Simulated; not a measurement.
MoW: several calculations on one system

Part 1: A change

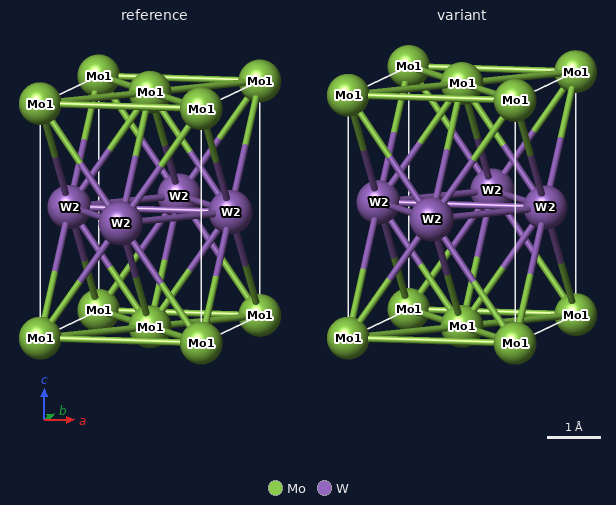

Left: a symmetric starting cell of MoW. Right: the same structure after one change, at the same scale. The picture is a ball-and-stick view of the conventional cell (2 times the calculation's cell), seen slightly off an axis. Lengths and directions refer to the drawn axes.

Theory: DFT LDA, scalar-relativistic, plane waves, PAW. Settings: plane-wave cutoff 420 eV; k-point mesh 16 × 16 × 10; occupations gaussian; smearing width 0.1 eV; no spin polarisation.

### Which change leads from the left to the right?

All lengths are scaled by +3.6 % (volume +11.2 %), the atoms keeping their fractional coordinates. No relaxation follows. The starting cell wasn't computed here and needn't be at equilibrium, so the pressure needn't be due to the change alone.

### What does the change do?

The pressure is −33.4 GPa (not all of it need come from the change, since the unchanged cell can be under pressure at this level too). The principal stresses (compression positive) are −33.0 GPa along a, −33.2 GPa along b, −33.9 GPa along c. All forces vanish by symmetry. Some distances before and after: Mo–W 3.166 → 3.280 Å, Mo–Mo 3.159 → 3.273 Å, W–W 3.159 → 3.273 Å, Mo–W 2.743 → 2.842 Å. The space group stays Cmmm (No. 65).

Part 2: A change

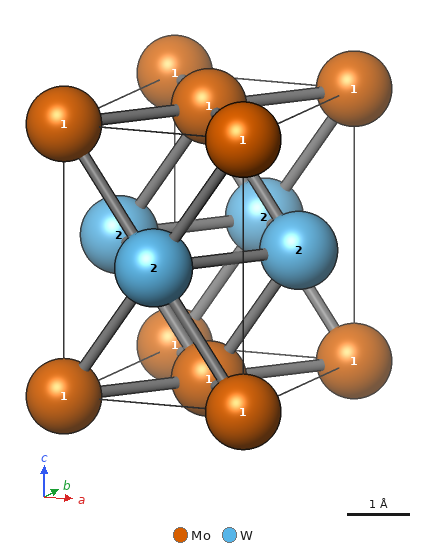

The starting point is a symmetric starting cell of MoW. A ball-and-stick model of the conventional cell (2 times the calculation's cell), seen slightly off an axis. Lengths and directions refer to the drawn axes.

The calculation used an electronic-structure code, DFT r2SCAN, scalar-relativistic, plane waves, PAW. Set-up: plane-wave cutoff 500 eV; k-point mesh 16 × 16 × 10; occupations gaussian; smearing width 0.1 eV; no spin polarisation.

Now this is done to it. All lengths are scaled by +2.4 % (volume +7.4 %), the atoms keeping their fractional coordinates. No relaxation follows. The starting cell wasn't computed here and needn't be at equilibrium, so the pressure needn't be due to the change alone.

Input file:
```yaml
crystal:
  lattice:
    - [1.6171854848, -2.2879225754, 0.0]
    - [1.6171854848, 2.2879225754, 0.0]
    - [0.0, 0.0, 4.594272297]
  atoms:
    - { symbol: Mo, position: [0.0, 0.0, 0.0] }
    - { symbol: W, position: [0.5, 0.5, 0.5] }
basis:
  ecutwfc: 500
kpoints:
  mp_grid: { grid: [16, 16, 10] }
hamiltonian:
  xc: r2scan
scf:
  occupations: { method: gaussian, width: 0.1 }
output:
  forces: true
  stress: true
  eigenvalues: true
```

Launched with:
```bash
dft run input.yaml --threads 1 --pin off --max-ram 1331MiB --backend cpu --events-out ev --progress --plain --runs-dir out
```

### What is the effect?

Near-neighbour distances before and after: Mo–W 2.743 → 2.809 Å, W–W 2.736 → 2.802 Å, Mo–Mo 2.736 → 2.802 Å. The space group stays Cmmm (No. 65). The pressure is −18.9 GPa (not all of it need come from the change, since the unchanged cell can be under pressure at this level too). The principal stresses (compression positive) are −19.4 GPa along c and −18.6 GPa across it. All forces vanish by symmetry.

The changed structure in the same view:

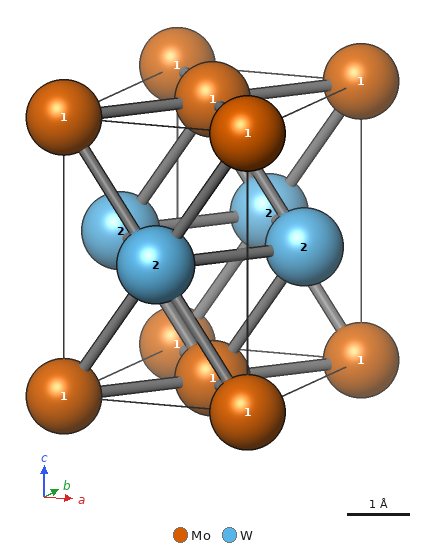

Part 3: Distortion

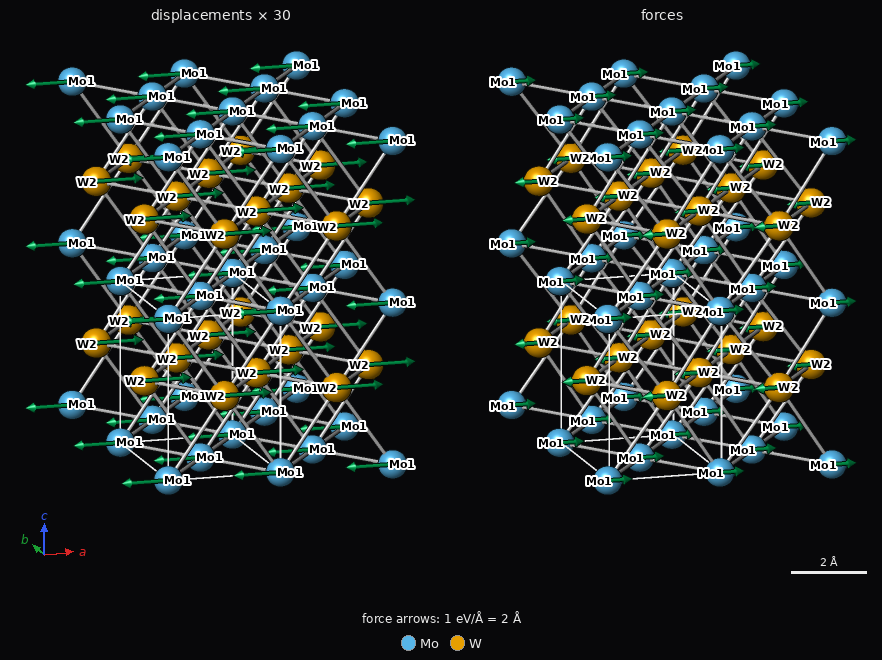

Left: a symmetric starting cell of MoW, with green arrows for the displacements applied to it. Right: the displaced structure with the computed forces. The picture is a ball-and-stick view of the conventional cell (2 times the calculation's cell), repeated 2 × 2 × 2 with one cell outlined, seen slightly off an axis. Lengths and directions refer to the drawn axes.

Computed with DFT PBEsol, scalar-relativistic, plane waves, PAW. Settings: plane-wave cutoff 420 eV; k-point mesh 14 × 14 × 8; occupations gaussian; smearing width 0.1 eV; no spin polarisation.

Where do the forces point?

Atoms are displaced by 0.04 Å: Mo1 0.04 Å along −a, W2 0.04 Å along +a. No relaxation follows. The starting cell wasn't computed here and needn't be at equilibrium, so the pressure needn't be due to the change alone. Near-neighbour distances before and after: Mo–W 2.743 → 2.693 to 2.796 Å. The space group (tolerance 0.01 Å) goes from Cmmm (No. 65) to Amm2 (No. 38). The pressure is −5.4 GPa (not all of it need come from the change, since the unchanged cell can be under pressure at this level too). The principal stresses (compression positive) are −5.2 GPa along a, −5.4 GPa along b, −5.7 GPa along c. The largest forces, 0.36 eV/Å, act on Mo1 and W2; on Mo1 it points along +a. The forces point straight back along the displacements (cosine −1.00).

Wall times with 2 atoms in the input: PBEsol single point, 30 s; LDA single point, 32 s; r2SCAN single point, 56 s. They ran on one thread (processor not recorded). Each time covers all that its run computed. The program was a development build.
